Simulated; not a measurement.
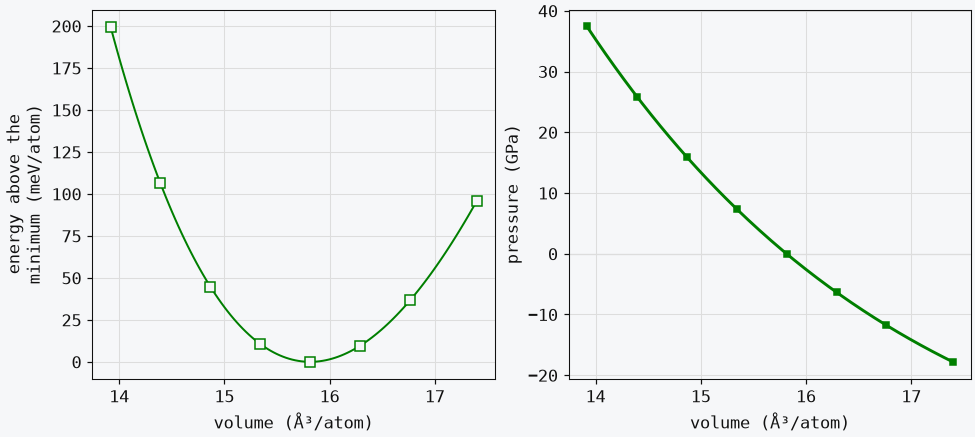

The picture above shows the energy above the minimum and pressure against volume for Ta₂Si, space group I4/mcm (No. 140).

Cell as given: a = 5.018 Å, b = 5.018 Å, c = 5.018 Å, α = 104.61°, β = 104.61°, γ = 119.71°; 6 atoms.

Calculation: third-order Birch-Murnaghan fit to density functional energies at scaled volumes of the given relaxed cell, shape and atoms relaxed at each volume (as far as symmetry leaves them free); energies count from the fitted minimum; plane waves with PAW datasets, Γ-centred k mesh. Level: PBEsol, no spin polarisation.

| setting | value |
| --- | --- |
| wave cutoff | 420 eV |
| k mesh | 10×10×10 |
| occupations | Gaussian |
| smearing width | 0.1 eV |

The numbers behind the figure:

```
volume (Å³/atom)  energy above the minimum (meV/atom)  pressure (GPa)
          13.918                                199.6           37.42
          14.393                                106.3           25.88
          14.867                                 44.7           15.94
          15.342                                 10.5            7.36
          15.816                                 -0.1           -0.01
          16.291                                  9.7           -6.35
          16.765                                 36.8          -11.78
          17.398                                 95.7          -17.82
```

Wall times with 6 atoms in the input, where recorded: PBEsol fixed-volume relaxation (7 runs), 72 to 90 s each; PBEsol cell relaxation, 2.1 min. They ran on one thread of Arm Neoverse V1. Launch command: `dft run input.yaml --threads 1 --pin off --max-ram 2560MiB --backend cpu --events-out ev --progress --plain --runs-dir out`. This isn't a like-for-like benchmark. The hosts were shared, and the program was a development build.
